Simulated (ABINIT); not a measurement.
**Dielectric calculation of MgSe (part 1 of 2)**

System: MgSe (Fm-3m, 2 atoms in the cell).
Method: Kohn-Sham DFT of a periodic cell, PBE, PseudoDojo NC SR PBE v0.4.1 standard, no spin polarisation (ABINIT 10.8.3).

The structure derives from an entry of the Crystallography Open Database.

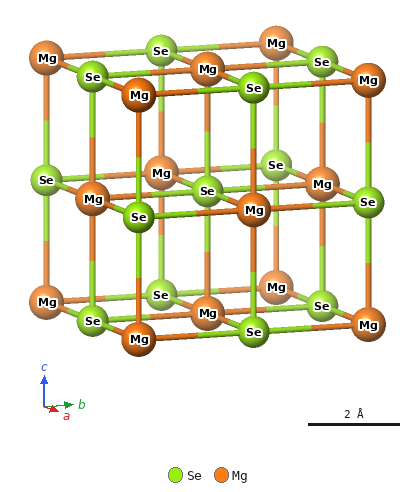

The input geometry (ball-and-stick view of the cell 4 times as large as that of the calculation, set on its symmetry axes, seen slightly off an axis). An atom can appear more than once, as a periodic image. Near neighbours in the periodic cell (some may lie outside the picture): Se has 6 Mg at 2.73 Å; Mg has 6 Se at 2.73 Å.

Key numbers

| quantity | value |
| --- | --- |
| outcome | converged |
| space group (tolerance 0.01 Å) | Fm-3m (225) |
| electrons treated | 26 |
| free energy | −4917.7220 eV |
| Fermi energy | 4.112 eV |
| pressure | 1.85 GPa |
| largest force (length of the vector) | under 0.001 eV/Å |
| ε∞ (xx, yy, zz) | 6.66, 6.66, 6.66 |
| Born charges (mean of the diagonal) | Se1 (−2.45 e); Mg2 (2.45 e) |
| hardware | 4 threads of Arm Neoverse V2, 24 GiB of memory available, shared host |

The k-point mesh is coarse for a cell of this size, so the results may not be converged.

Input
```
# Datasets
ndtset 3

# Pseudopotentials
pp_dirpath "./"
pseudos "Se.upf, Mg.upf"

# Structure
acell 3.8544390642 3.8544390642 3.8544390642 Angstrom
rprim
     0.0000000000     0.7071067812     0.7071067812
     0.7071067812     0.0000000000     0.7071067812
     0.7071067812     0.7071067812     0.0000000000
ntypat 2
znucl 34 12
natom 2
typat 1 2
xred
            1/2            1/2            1/2
            0.0            0.0            0.0

# Plane-wave basis
ecut 40.0

# k points
ngkpt 4 4 4
nshiftk 4
shiftk
     0.5000000000     0.5000000000     0.5000000000
     0.5000000000     0.0000000000     0.0000000000
     0.0000000000     0.5000000000     0.0000000000
     0.0000000000     0.0000000000     0.5000000000

# Exchange and correlation
ixc 11

# Bands and occupations
nband 13
occopt 1

# SCF cycle
nstep 80
diemac 6.0

# Output
prteig 0
prtebands 0
prtwf 0
prtden 0
prtpot 0

# Dataset 1: ground state
kptopt1 1
tolvrs1 1.0e-15
prtwf1 1

# Dataset 2: derivatives of the wave functions by k
iscf2 -3
rfelfd2 2
rfdir2 1 1 1
getwfk2 1
kptopt2 2
nqpt2 1
qpt2 0.0 0.0 0.0
tolwfr2 1.0e-18
prtwf2 1

# Dataset 3: response at q = 0 to electric field
rfelfd3 3
rfdir3 1 1 1
getwfk3 1
getddk3 2
kptopt3 2
nqpt3 1
qpt3 0.0 0.0 0.0
tolvrs3 1.0e-10
```

File mrgddb.in
```
merged_DDB
MgSe
2
runo_DS1_DDB
runo_DS3_DDB
```

File anaddb.abi
```
ddb_filepath "merged_DDB"
output_file "anaddb.abo"
outdata_prefix "ana"
asr 2
chneut 1
dipdip 1
dieflag 2
enunit 0
```

Launched with:
```bash
mpirun --bind-to none -np 4 abinit run.abi > log 2>&1
mrgddb < mrgddb.in > mrgddb.log 2>&1
anaddb anaddb.abi > anaddb.log 2>&1
```

Log
```
.Version 10.8.3 of ABINIT
 DATASET    1 : space group Fm -3 m (#225); Bravais cF (face-center cubic)
================================================================================
 Values of the parameters that define the memory need for DATASET  1.
     intxc =       0    ionmov =       0      iscf =       7    lmnmax =       6
     lnmax =       6     mgfft =      45  mpssoang =       3    mqgrid =    3001
     natom =       2  nloc_mem =       1    nspden =       1   nspinor =       1
    nsppol =       1      nsym =      48    n1xccc =    2501    ntypat =       2
    occopt =       1   xclevel =       2
       mpw =        3311          nfft =       91125          nkpt =          10
================================================================================
================================================================================

 DATASET    2 : space group Fm -3 m (#225); Bravais cF (face-center cubic)
================================================================================
 Values of the parameters that define the memory need for DATASET  2 (RF).
     intxc =       0      iscf =      -3    lmnmax =       6     lnmax =       6
     mgfft =      45  mpssoang =       3    mqgrid =    3001     natom =       2
  nloc_mem =       1    nspden =       1   nspinor =       1    nsppol =       1
      nsym =      48    n1xccc =    2501    ntypat =       2    occopt =       1
   xclevel =       2
      nfft =       91125          nkpt =         128
================================================================================
================================================================================

 DATASET    3 : space group Fm -3 m (#225); Bravais cF (face-center cubic)
================================================================================
 Values of the parameters that define the memory need for DATASET  3 (RF).
     intxc =       0      iscf =       7    lmnmax =       6     lnmax =       6
     mgfft =      45  mpssoang =       3    mqgrid =    3001     natom =       2
  nloc_mem =       1    nspden =       1   nspinor =       1    nsppol =       1
      nsym =      48    n1xccc =    2501    ntypat =       2    occopt =       1
   xclevel =       2
      nfft =       91125          nkpt =         128
================================================================================
================================================================================

--------------------------------------------------------------------------------
------------- Echo of variables that govern the present computation ------------
--------------------------------------------------------------------------------
 -outvars: echo values of preprocessed input variables --------
            acell      7.2838342003E+00  7.2838342003E+00  7.2838342003E+00 Bohr
              amu      7.89600000E+01  2.43050000E+01
           diemac      6.00000000E+00
             ecut      4.00000000E+01 Hartree
           getddk1          0
           getddk2          0
           getddk3          2
           getwfk1          0
           getwfk2          1
           getwfk3          1
             iscf1          7
             iscf2         -3
             iscf3          7
              ixc          11
           jdtset        1    2    3
                       outvar_i_n : Printing only first  50 k-points.
           kptopt1          1
           kptopt2          2
           kptopt3          2
         kptrlatt        4   -4    4     -4    4    4     -4   -4    4
          kptrlen      4.12035884E+01
            natom           2
            nband1         13
            nband2         13
            nband3         13
           ndtset           3
            ngfft          45      45      45
             nkpt1         10
             nkpt2        128
             nkpt3        128
             nqpt1          0
             nqpt2          1
             nqpt3          1
            nstep          80
             nsym          48
           ntypat           2
        optdriver1          0
        optdriver2          1
        optdriver3          1
           prtden           0
        prtebands           0
           prteig           0
            prtwf1          1
            prtwf2          1
            prtwf3          0
           rfelfd1          0
           rfelfd2          2
           rfelfd3          3
            rprim      0.0000000000E+00  7.0710678120E-01  7.0710678120E-01
                       7.0710678120E-01  0.0000000000E+00  7.0710678120E-01
                       7.0710678120E-01  7.0710678120E-01  0.0000000000E+00
           shiftk      5.00000000E-01  5.00000000E-01  5.00000000E-01
          spgroup         225
           tolvrs1     1.00000000E-15
           tolvrs2     0.00000000E+00
           tolvrs3     1.00000000E-10
           tolwfr1     0.00000000E+00
           tolwfr2     1.00000000E-18
           tolwfr3     0.00000000E+00
            typat      1  2
                       outvars : Printing only first  50 k-points.
           xangst      2.7255000000E+00  2.7255000000E+00  2.7255000000E+00
                       0.0000000000E+00  0.0000000000E+00  0.0000000000E+00
            xcart      5.1504485562E+00  5.1504485562E+00  5.1504485562E+00
                       0.0000000000E+00  0.0000000000E+00  0.0000000000E+00
             xred      5.0000000000E-01  5.0000000000E-01  5.0000000000E-01
                       0.0000000000E+00  0.0000000000E+00  0.0000000000E+00
            znucl       34.00000   12.00000

================================================================================

 chkinp: Checking input parameters for consistency, jdtset=   1.

 chkinp: Checking input parameters for consistency, jdtset=   2.

 chkinp: Checking input parameters for consistency, jdtset=   3.

================================================================================
== DATASET  1 ==================================================================

--- !DatasetInfo
iteration_state: {dtset: 1, }
dimensions: {natom: 2, nkpt: 10, mband: 13, nsppol: 1, nspinor: 1, nspden: 1, mpw: 3311, }
cutoff_energies: {ecut:  40.0, pawecutdg:  -1.0, }
electrons: {nelect:   2.60000000E+01, charge:   0.00000000E+00, occopt:   1.00000000E+00, tsmear:   1.00000000E-02, }
meta: {optdriver: 0, ionmov: 0, optcell: 0, iscf: 7, paral_kgb: 0, }
...

 Exchange-correlation functional for the present dataset will be:
  GGA: Perdew-Burke-Ernzerhof functional - ixc=11
  J.P.Perdew, K.Burke, M.Ernzerhof, PRL 77, 3865 (1996)

 Real(R)+Recip(G) space primitive vectors, cartesian coordinates (Bohr,Bohr^-1):
 R(1)=  0.0000000  5.1504486  5.1504486  G(1)= -0.0970789  0.0970789  0.0970789
 R(2)=  5.1504486  0.0000000  5.1504486  G(2)=  0.0970789 -0.0970789  0.0970789
 R(3)=  5.1504486  5.1504486  0.0000000  G(3)=  0.0970789  0.0970789 -0.0970789
 Unit cell volume ucvol=  2.7325314E+02 bohr^3
 Angles (23,13,12)=  6.00000000E+01  6.00000000E+01  6.00000000E+01 degrees

 getcut: wavevector=  0.0000  0.0000  0.0000  ngfft=  45  45  45
         ecut(hartree)=     40.000   => boxcut(ratio)=   2.12177

--- Pseudopotential description ------------------------------------------------
- pspini: atom type   1  psp file is ./Se.upf
  34.00000  16.00000  171031                  znucl, zion, pspdat
12 -101130 2 -1 1214                          pspcod,pspxc,lmax,lloc,mmax
     nproj     2     2     2

- pspini: atom type   2  psp file is ./Mg.upf
  12.00000  10.00000  171031                  znucl, zion, pspdat
12 -101130 1 -1 1510                          pspcod,pspxc,lmax,lloc,mmax
     nproj     2     2     0

   1.00781855E+03                                ecore*ucvol(ha*bohr**3)
--------------------------------------------------------------------------------

================================================================================

--- !BeginCycle
iteration_state: {dtset: 1, }
solver: {iscf: 7, nstep: 80, nline: 4, wfoptalg: 0, }
tolerances: {tolvrs: 1.00E-15, }
...

     iter   Etot(hartree)      deltaE(h)  residm     vres2
 ETOT  1  -178.64149893986    -1.786E+02 1.715E+00 1.497E+02
 ETOT  2  -180.65408859422    -2.013E+00 1.466E-03 7.232E+02
 ETOT  3  -180.70129717631    -4.721E-02 9.134E-05 2.303E+02
 ETOT  4  -180.72164287687    -2.035E-02 9.414E-05 1.398E+01
 ETOT  5  -180.72293676862    -1.294E-03 8.573E-06 1.443E-01
 ETOT  6  -180.72294917307    -1.240E-05 9.388E-08 6.853E-04
 ETOT  7  -180.72294921510    -4.203E-08 5.669E-10 3.404E-04
 ETOT  8  -180.72294924594    -3.084E-08 4.118E-10 1.714E-05
 ETOT  9  -180.72294924750    -1.558E-09 1.481E-11 1.895E-07
 ETOT 10  -180.72294924752    -2.007E-11 1.203E-13 2.309E-10
 ETOT 11  -180.72294924752     1.478E-12 7.981E-17 3.815E-12
 ETOT 12  -180.72294924752     2.274E-13 7.835E-19 1.310E-14
 ETOT 13  -180.72294924753    -8.896E-12 1.617E-20 8.092E-17

 At SCF step   13       vres2   =  8.09E-17 < tolvrs=  1.00E-15 =>converged.

 Cartesian components of stress tensor (hartree/bohr^3)
  sigma(1 1)= -6.28133855E-05  sigma(3 2)=  0.00000000E+00
  sigma(2 2)= -6.28133855E-05  sigma(3 1)=  0.00000000E+00
  sigma(3 3)= -6.28133855E-05  sigma(2 1)=  0.00000000E+00

--- !ResultsGS
iteration_state: {dtset: 1, }
comment   : Summary of ground state results
lattice_vectors:
- [  0.0000000,   5.1504486,   5.1504486, ]
- [  5.1504486,   0.0000000,   5.1504486, ]
- [  5.1504486,   5.1504486,   0.0000000, ]
lattice_lengths: [   7.28383,    7.28383,    7.28383, ]
lattice_angles: [ 60.000,  60.000,  60.000, ] # degrees, (23, 13, 12)
lattice_volume:   2.7325314E+02
convergence: {deltae: -8.896E-12, res2:  8.092E-17, residm:  1.617E-20, diffor: null, }
etotal    :  -1.80722949E+02
entropy   :   0.00000000E+00
fermie    :   1.51119955E-01
cartesian_stress_tensor: # hartree/bohr^3
- [ -6.28133855E-05,   0.00000000E+00,   0.00000000E+00, ]
- [  0.00000000E+00,  -6.28133855E-05,   0.00000000E+00, ]
- [  0.00000000E+00,   0.00000000E+00,  -6.28133855E-05, ]
pressure_GPa:   1.8480E+00
xred      :
- [  5.0000E-01,   5.0000E-01,   5.0000E-01, Se]
- [  0.0000E+00,   0.0000E+00,   0.0000E+00, Mg]
cartesian_forces: # hartree/bohr
- [ -0.00000000E+00,  -0.00000000E+00,  -0.00000000E+00, ]
- [ -0.00000000E+00,  -0.00000000E+00,  -0.00000000E+00, ]
force_length_stats: {min:   0.00000000E+00, max:   0.00000000E+00, mean:   0.00000000E+00, }
...

 Integrated electronic density in atomic spheres:
 ------------------------------------------------
 Atom  Sphere_radius  Integrated_density
    1        2.00000         13.33666493
    2        2.00000          8.25162297
================================================================================

 ----iterations are completed or convergence reached----

 Mean square residual over all n,k,spin=   46.440E-22; max=  16.168E-21
 reduced coordinates (array xred) for    2 atoms
       0.500000000000      0.500000000000      0.500000000000
       0.000000000000      0.000000000000      0.000000000000
 rms dE/dt=  0.0000E+00; max dE/dt=  0.0000E+00; dE/dt below (all hartree)
    1       0.000000000000      0.000000000000      0.000000000000
    2       0.000000000000      0.000000000000      0.000000000000

 cartesian coordinates (angstrom) at end:
    1      2.72550000001800     2.72550000001800     2.72550000001800
    2      0.00000000000000     0.00000000000000     0.00000000000000

 cartesian forces (hartree/bohr) at end:
    1     -0.00000000000000    -0.00000000000000    -0.00000000000000
    2     -0.00000000000000    -0.00000000000000    -0.00000000000000
 frms,max,avg= 0.0000000E+00 0.0000000E+00   0.000E+00  0.000E+00  0.000E+00 h/b

 cartesian forces (eV/Angstrom) at end:
    1     -0.00000000000000    -0.00000000000000    -0.00000000000000
    2     -0.00000000000000    -0.00000000000000    -0.00000000000000
 frms,max,avg= 0.0000000E+00 0.0000000E+00   0.000E+00  0.000E+00  0.000E+00 e/A
 length scales=  7.283834200338  7.283834200338  7.283834200338 bohr
              =  3.854439064200  3.854439064200  3.854439064200 angstroms
 Fermi (or HOMO) energy (hartree) =   0.15112   Average Vxc (hartree)=  -0.36977
 Eigenvalues (hartree) for nkpt=  10  k points:
 kpt#   1, nband= 13, wtk=  0.09375, kpt= -0.1250 -0.2500  0.0000 (reduced coord)
  -2.61592   -1.54614   -1.54613   -1.54585   -1.54584   -1.54584   -1.39416   -1.39412
  -1.39411   -0.30411    0.06202    0.13094    0.13332
 prteigrs : prtvol=0 or 1, do not print more k-points.

--- !EnergyTerms
iteration_state     : {dtset: 1, }
comment             : Components of total free energy in Hartree
kinetic             :  1.12340949442971E+02
hartree             :  5.42540445460995E+01
xc                  : -3.22052372334977E+01
Ewald energy        : -9.61530534633124E+01
psp_core            :  3.68822315980663E+00
local_psp           : -1.51571083003743E+02
non_local_psp       : -7.10767926958523E+01
total_energy        : -1.80722949247528E+02
total_energy_eV     : -4.91772197548730E+03
band_energy         : -2.91863429606577E+01
...
```
